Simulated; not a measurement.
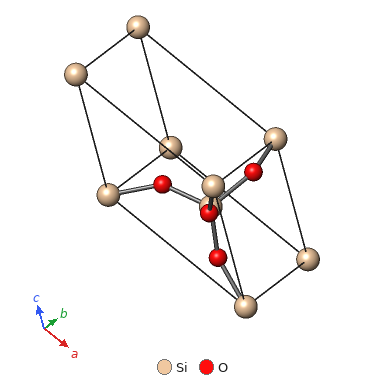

System: SiO₂, space group I-42d (No. 122). The picture shows the cell.

The given structure:
```yaml
crystal:
  lattice:
    - [-2.47324, 2.47324, 3.65636]
    - [2.47324, -2.47324, 3.65636]
    - [2.47324, 2.47324, -3.65636]
  atoms:
    - { symbol: Si, position: [0.00000, 0.00000, 0.00000] }
    - { symbol: Si, position: [0.75000, 0.25000, 0.50000] }
    - { symbol: O, position: [0.97317, 0.62500, 0.84817] }
    - { symbol: O, position: [0.37500, 0.22317, 0.34817] }
    - { symbol: O, position: [0.77683, 0.12500, 0.15183] }
    - { symbol: O, position: [0.87500, 0.02683, 0.65183] }
```

Displacement pattern for amplitude 1 (x, y, z for each atom, in the order of the cell):
| atom | x | y | z |
| --- | --- | --- | --- |
| Si1 | 0.11 | 0.05 | 0.00 |
| Si2 | −0.01 | −0.12 | 0.00 |
| O3 | −0.55 | −0.31 | 0.77 |
| O4 | 0.46 | 0.37 | −0.52 |
| O5 | −0.55 | −0.31 | −0.77 |
| O6 | 0.46 | 0.37 | 0.52 |

Calculation: a normal mode of the cell frozen into a crystal at growing amplitude, by plane-wave density functional theory with PAW datasets, free energies less that of the undisturbed cell; scalar-relativistic. Level: r2SCAN, no spin polarisation.

- wave cutoff: 500 eV
- k mesh: 6×6×6
- occupations: Gaussian
- smearing width: 0.05 eV
- k shift: (0, 0, 0) (mesh steps)
- start: relaxed

The points at mode amplitude −0.09, −0.03, 0.06 and 0.12 follow from computed ones by symmetry.

What does the calculation give for the energy change and force along the mode against mode amplitude? The mode amplitude takes the values −0.120, −0.090, −0.060, −0.030, 0.000, 0.015, 0.030, 0.045, 0.060, 0.075, 0.090, 0.105, 0.120 Å.

The energy rises on both sides of the starting structure, which is therefore the lowest of these points. The energy change is 30.3 meV/cell at mode amplitude −0.120 Å and 30.3 meV/cell at 0.120 Å; the lowest computed point is at mode amplitude 0.000 Å (0.0 meV/cell). The force along the mode falls from 0.53 eV/Å at mode amplitude −0.120 Å to −0.53 eV/Å at 0.120 Å, and changes sign near 0.000 Å. The harmonic force constant k (E = k x²/2 near the start) is 3.97 eV/Å².

| mode amplitude, largest move (Å) | energy change (meV/cell) | force along the mode (eV/Å) |
| --- | --- | --- |
| −0.120 | 30.3 | 0.53 |
| −0.090 | 16.6 | 0.38 |
| −0.060 | 7.3 | 0.25 |
| −0.030 | 1.8 | 0.12 |
| 0.000 | 0.0 | 0.00 |
| 0.015 | 0.4 | −0.06 |
| 0.030 | 1.8 | −0.12 |
| 0.045 | 4.1 | −0.18 |
| 0.060 | 7.3 | −0.25 |
| 0.075 | 11.4 | −0.31 |
| 0.090 | 16.6 | −0.38 |
| 0.105 | 22.9 | −0.46 |
| 0.120 | 30.3 | −0.53 |

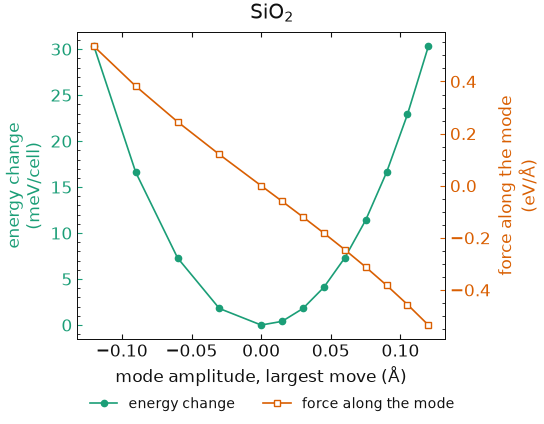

Time and hardware: 9 of the runs behind this (r2SCAN single point; inputs of 6 atoms) took 20 to 28 s of wall time each (median 21 s), on 1 to 2 threads of various AMD EPYC, Arm Neoverse and Intel Xeon processors. Launch command of the longest: `dft run input.yaml --threads 2 --pin off --max-ram 5120MiB --backend cpu --events-out ev --progress --plain --runs-dir out`. The hosts were shared, so the times are rough. The program was a development build.
